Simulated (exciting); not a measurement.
**Energy of Ti along an even scaling of the cell**

System: Ti (P6₃/mmc, 2 atoms in the cell).
Method: Kohn-Sham DFT of a periodic cell, PBEsol, all-electron LAPW+lo, shipped species files, no spin polarisation (exciting sodium).

The 7 runs differ only in the geometry, by an even scaling of the cell at fixed fractional positions. The structure derives from an entry of the Crystallography Open Database.

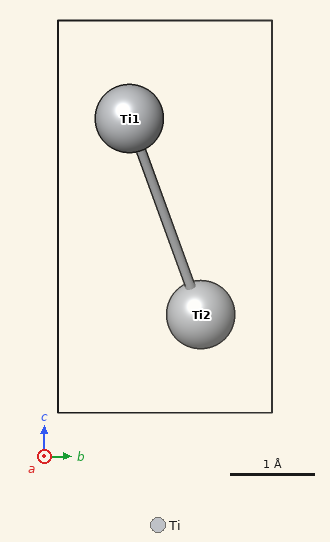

Figure 1. The structure of run 4 (ball-and-stick view of the cell of the calculation, along the a axis; atoms are numbered from 1 in the order of the input).

**Input of run 4**
```
<input>
  <title>Ti</title>
  <structure speciespath="./" tshift="false">
    <crystal scale="1">
      <basevect>5.574692067646 0.000000000000 0.000000000000</basevect>
      <basevect>-2.787346033823 4.827824948925 0.000000000000</basevect>
      <basevect>0.000000000000 0.000000000000 8.843918263249</basevect>
    </crystal>
    <species speciesfile="Ti.xml" rmt="2">
      <atom coord="0.666666666700 0.333333333300 0.750000000000"/>
      <atom coord="0.333333333300 0.666666666700 0.250000000000"/>
    </species>
  </structure>
  <groundstate do="fromscratch" ngridk="10 10 6" rgkmax="9" gmaxvr="14" lmaxapw="10" lmaxmat="10" lmaxvr="8" xctype="GGA_PBE_SOL" stype="Fermi Dirac" swidth="0.00183747" nempty="18" ValenceRelativity="iora*" epsengy="1e-05" epspot="1e-05" maxscl="60" tforce="true" outputlevel="normal"/>
</input>
```

Command:
```bash
OMP_NUM_THREADS=1 exciting_smp
```

Lattice vectors (Å) and fractional positions of run 4:
```
   2.950000    0.000000    0.000000
  -1.475000    2.554775    0.000000
   0.000000    0.000000    4.680000
Ti  0.666667  0.333333  0.750000
Ti  0.333333  0.666667  0.250000
```

Run 5 has the same physical settings and fractional positions; its lattice vectors (Å) are:
```
   2.969537    0.000000    0.000000
  -1.484768    2.571694    0.000000
   0.000000    0.000000    4.710994
```

**Results, with one run withheld**

```tsv
run	volume per atom (Å³)	free energy per atom, from the lowest run given (meV)
1	16.577	0.00
2	16.930	0.33
3	17.283	5.82
4	17.636	16.18
5	17.988	?
6	18.341	49.34
7	18.694	71.47
```

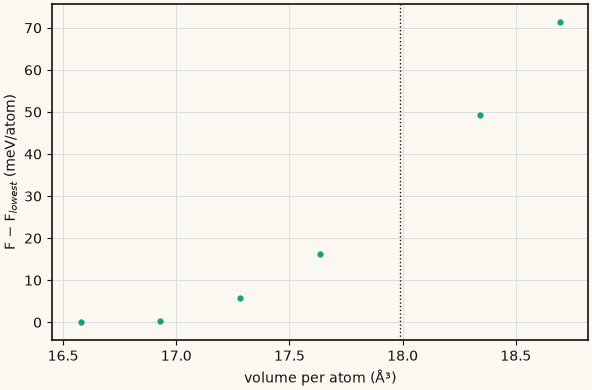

Figure 2. Free energy per atom of the runs given; the dotted line marks run 5.

What should run 5 give?

A cubic polynomial in V^(−2/3) (the Birch–Murnaghan form), fitted to the 6 runs given, misses them by at most 0.03 meV per atom. With x = V^(−2/3) − 0.14807 Å⁻², it reads F = 13.27 − 5790.7 x + 6.105e+05 x² − 7.5515e+05 x³ (meV per atom). At run 5 it gives 30.77 meV per atom, and the run itself gives 30.78. The fit has its minimum at 16.733 Å³ per atom, where V d²F/dV² gives 119 GPa. Cell shape and fractional positions are held, so this is the stiffness under even scaling; the relaxed bulk modulus wasn't computed.

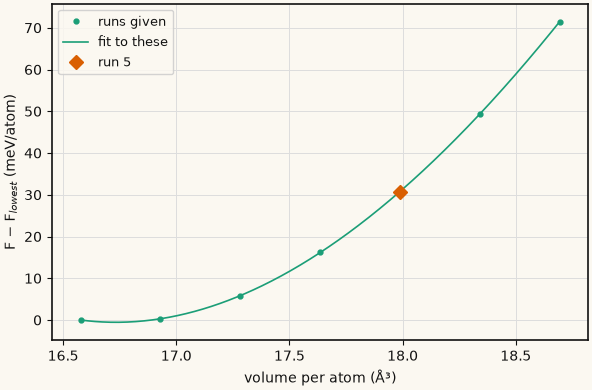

Figure 3. The fit and the withheld run.

**Some lines of the output (run 5)**
```
[...]
 Absolute change in total energy   (target) :  0.223047E-04  ( 0.100000E-04)
 Total energy                               :     -1705.74031795
 Fermi energy                               :         0.32503414
 DOS at Fermi energy (states/Ha/cell)       :        67.50388938
 Absolute change in total energy   (target) :  0.337064E-04  ( 0.100000E-04)
 Total energy                               :     -1705.74031996
 DOS at Fermi energy (states/Ha/cell)       :        67.50389785
 Absolute change in total energy   (target) :  0.201646E-05  ( 0.100000E-04)
 Total energy                               :     -1705.74032059
 Fermi energy                               :         0.32503413
 DOS at Fermi energy (states/Ha/cell)       :        67.50390089
 Absolute change in total energy   (target) :  0.629019E-06  ( 0.100000E-04)
 Total energy                               :     -1705.74032048
 DOS at Fermi energy (states/Ha/cell)       :        67.50390090
```

Wall time of the runs with 2 atoms in the input: PBEsol single point, 5.1 min; PBEsol equation of state (6 runs), 4.6 to 6 min each. They ran on one thread of Arm Neoverse N1. Each time covers all that its run computed. The hosts were shared, so the times are rough.
